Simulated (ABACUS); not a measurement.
**TiAl: 7 runs along one coordinate**

System: TiAl (2 atoms in the cell).
Method: Kohn-Sham DFT of a periodic cell, PBE, PseudoDojo NC SR 0.4.1 PBE standard, no spin polarisation (ABACUS 3.10.1).

The 7 runs differ only in the geometry, by an even scaling of the cell at fixed fractional positions. The structure derives from an entry of the Crystallography Open Database.

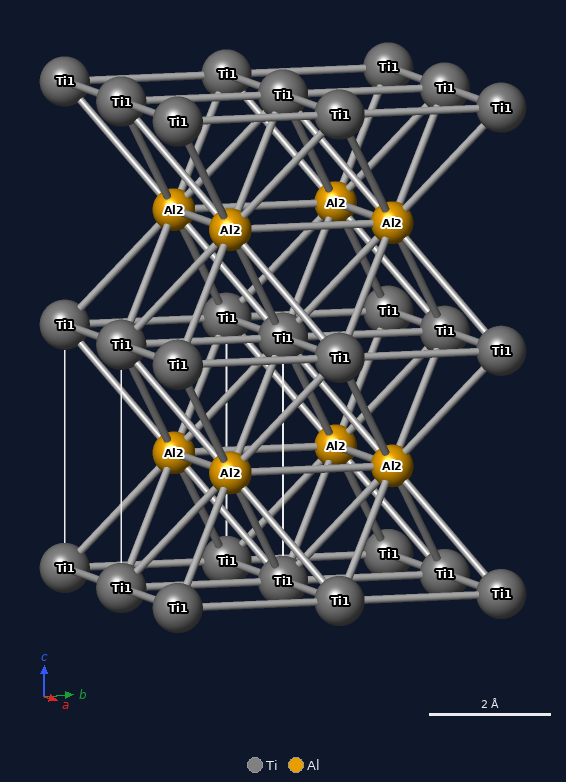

Figure 1. The structure of run 4 (ball-and-stick view of the cell of the calculation, repeated 2 × 2 × 2, seen slightly off an axis; atoms are numbered from 1 in the order of the input).

### Input file of run 4
```
INPUT_PARAMETERS
suffix              TiAl
calculation         scf
basis_type          lcao
pseudo_dir          ./
orbital_dir         ./
symmetry            1
dft_functional      pbe
ecutwfc             100
pseudo_rcut         10
nspin               1
nbands              12
ks_solver           genelpa
smearing_method     fd
smearing_sigma      0.00367493
scf_thr             1e-07
scf_nmax            100
mixing_type         broyden
mixing_beta         0.7
cal_force           1
cal_stress          1
out_mul             1
out_chg             1
out_pot             2
out_elf             1
```

### File STRU of run 4
```
ATOMIC_SPECIES
Ti 47.8670 Ti.upf
Al 26.9815 Al.upf

NUMERICAL_ORBITAL
Ti_confined-atom_7au_3s2p2d1f.orb
Al_confined-atom_8au_2s2p1d.orb

LATTICE_CONSTANT
1.8897261246

LATTICE_VECTORS
2.8373000000 0.0000000000 0.0000000000
0.0000000000 2.8373000000 0.0000000000
0.0000000000 0.0000000000 4.0591000000

ATOMIC_POSITIONS
Direct

Ti
0.0
1
0.0000000000 0.0000000000 0.0000000000 1 1 1

Al
0.0
1
0.5000000000 0.5000000000 0.5000000000 1 1 1
```

### File KPT of run 4
```
K_POINTS
0
Gamma
9 9 7 0 0 0
```

Command:
```bash
OMP_NUM_THREADS=1 mpirun -np 4 abacus > log
```

Run 6 differs from it as follows:
```diff
-out_chg             1
-out_pot             2
-out_elf             1
-2.8373000000 0.0000000000 0.0000000000
-0.0000000000 2.8373000000 0.0000000000
-0.0000000000 0.0000000000 4.0591000000
+2.8746371765 0.0000000000 0.0000000000
+0.0000000000 2.8746371765 0.0000000000
+0.0000000000 0.0000000000 4.1125153360
```

### Results, with one run withheld

| run | volume per atom (Å³) | free energy per atom, from the lowest run given (meV) | pressure (GPa) |
| --- | --- | --- | --- |
| 1 | 15.358 | 23.35 | 7.88 |
| 2 | 15.685 | 10.21 | 5.04 |
| 3 | 16.012 | 2.61 | 2.47 |
| 4 | 16.338 | 0.00 | 0.13 |
| 5 | 16.665 | 1.91 | −2.00 |
| 6 | 16.992 | ? | ? |
| 7 | 17.319 | 17.82 | −5.69 |

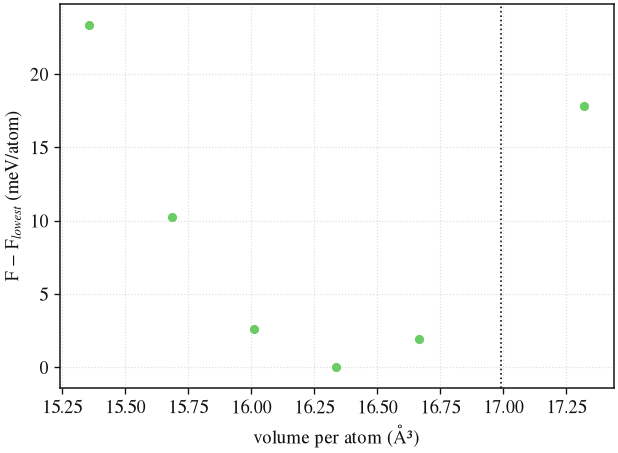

Figure 2. Free energy per atom of the runs given; the dotted line marks run 6.

Estimate the energy of run 6 from the others.

A cubic polynomial in V^(−2/3) (the Birch–Murnaghan form), fitted to the 6 runs given, misses them by at most 0.01 meV per atom. With x = V^(−2/3) − 0.15614 Å⁻², it reads F = 0.46727 + 1010.2 x + 5.2744e+05 x² − 4.2671e+05 x³ (meV per atom). At run 6 it gives 7.98 meV per atom, and the run itself gives 8.02. The slope of the fit gives a pressure −dF/dV of −3.92 GPa there, and the run prints −3.93 GPa. The fit has its minimum at 16.358 Å³ per atom, where V d²F/dV² gives 111 GPa. Cell shape and fractional positions are held, so this is the stiffness under even scaling; the relaxed bulk modulus wasn't computed.

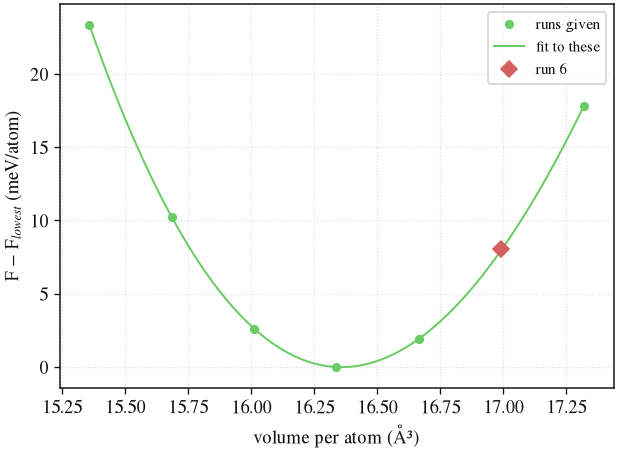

Figure 3. The fit and the withheld run.

### Some lines of the output (run 6)
```
[...]
 E_Fermi        0.7816679163         10.6351376054
 E_Fermi        0.7542884762         10.2626212123
 E_Fermi        0.7823792253         10.6448154606
 E_Fermi        0.7627241946         10.3773950488
 E_Fermi        0.7655381013         10.4156802144
 E_Fermi        0.7661304077         10.4237389561
 E_Fermi        0.7661128980         10.4235007238
 E_Fermi        0.7661156710         10.4235384530
 E_KS(sigma->0) -123.3956225332      -1678.8835747088
 E_Fermi        0.7661150701         10.4235302773
 final etot is -1678.8920011 eV
 EFERMI = 10.423530277 eV
 TOTAL-PRESSURE: -39.259325 KBAR
 !FINAL_ETOT_IS -1678.8920010675535650 eV
```

Notes: Points of doubt noted for this run: home made orbitals.

Wall times with 2 atoms in the input: PBE equation of state (6 runs), 7.4 to 8.5 s each; PBE single point, 10 s. They ran on 4 MPI ranks of Intel Xeon Platinum 8259CL (Skylake/Cascade Lake). The times give a sense of scale, and aren't a controlled comparison. The hosts were shared with other jobs, which can slow a run.
